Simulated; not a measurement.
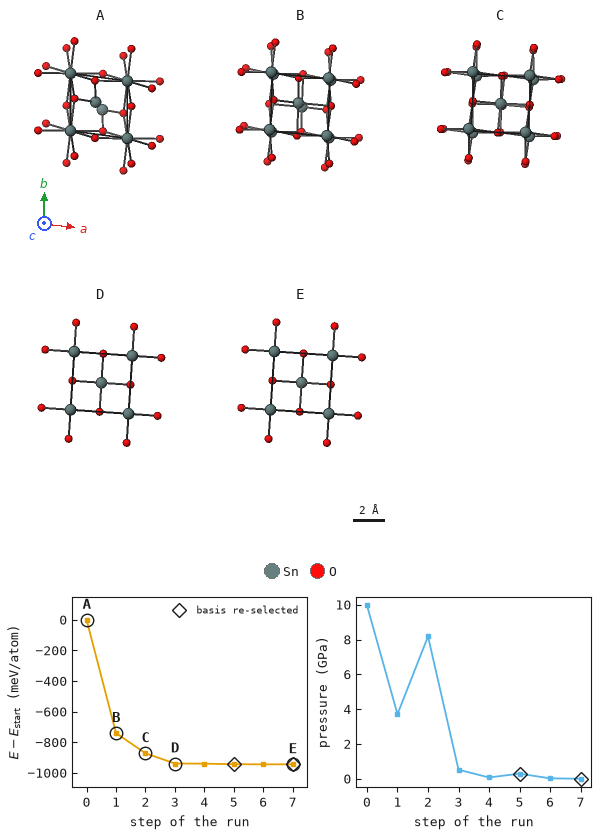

Frames of a relaxation of a crystal of SnO (built on the database_36 type) (coarse preliminary run), marked on the history of the run. Style: ball-and-stick. Shown: the cell of the calculation, along the c axis.

Case: structure reported for this formula (Cmc2_1, No. 36).

These are results of DFT PBE, scalar-relativistic, plane waves, PAW, not measurements. (plane-wave cutoff 420 eV; k-point mesh 4 × 4 × 2; occupations gaussian; smearing width 0.1 eV; no spin polarisation; cell and atoms relaxed; force threshold 0.04 eV/Å; at most 70 steps)

**What happens along the run?**

The largest moves relative to the cell, 0.38 Å, are those of O atoms. Largest moves by element: O 0.38 Å, Sn 0.34 Å. Cell: a = b 3.799 → 3.866 Å (+1.8 %), c 11.120 → 10.280 Å (−7.6 %), γ 97.7° → 90.0°. Volume −3.4 %. Among the contacts that change: O–O 1.800 → 2.732 Å, O–Sn 2.765 → 2.255 Å, O–Sn 2.527 → 2.255 Å, O–Sn 1.992 → 2.255 Å. New near contacts form: O–Sn (2.77 → 2.25 Å). Bond angles that change, for instance: Sn–O–Sn 127.7° → 105.4°, Sn–O–Sn 108.3° → 118.0°, O–Sn–O 108.3° → 118.0°. The space group (tolerance 0.01 Å) goes from Cmc2_1 (No. 36) to P4/nmm (No. 129). The energy falls by 944 meV per atom in 5 accepted moves (7 points after the start). Largest force component: 8.8 eV/Å at the start, 0.0044 eV/Å at the end. The pressure goes from 9.96 to 0.00 GPa. At 2 points the geometry stayed and the basis and grid were re-selected for the new cell (energy shift of 3.3 meV per atom at most each time). Energy changes below include the shifts from bases selected anew. From step 0 to 1: Sn atoms move most (0.19 Å), volume −1.2 %, energy −740 meV per atom. From step 1 to 2: Sn atoms move most (0.18 Å), volume −3.7 %, energy −132 meV per atom. From step 2 to 3: Sn atoms move most (0.19 Å), volume +3.2 %, energy −66.8 meV per atom. From step 3 to 7: Sn atoms move most (0.03 Å), volume −1.6 %, energy −5.1 meV per atom.

| step | E − E(0), meV/atom | largest force component, eV/Å | pressure, GPa | volume, Å³/atom | note |
| --- | --- | --- | --- | --- | --- |
| 0 | 0.00 | 8.7902 | 9.96 | 19.877 |  |
| 1 | -739.91 | 3.4539 | 3.71 | 19.640 |  |
| 2 | -871.63 | 1.9763 | 8.18 | 18.916 |  |
| 3 | -938.46 | 0.1647 | 0.52 | 19.515 |  |
| 4 | -939.52 | 0.0109 | 0.08 | 19.356 |  |
| 5 | -942.87 | 0.0137 | 0.29 | 19.356 | same geometry, new basis |
| 6 | -943.96 | 0.0035 | 0.03 | 19.208 |  |
| 7 | -943.57 | 0.0044 | 0.00 | 19.208 | same geometry, new basis |

The PBE cell relaxation behind this (8 atoms in its input) took 67 s on one thread of Intel Xeon Platinum 8375C (Ice Lake), with a peak memory of 0.45 GiB. Launch command: `dft run input.yaml --threads 1 --pin off --max-ram 2560MiB --backend cpu --events-out ev --progress --plain --runs-dir out`. The host was shared, and the program was a development build.
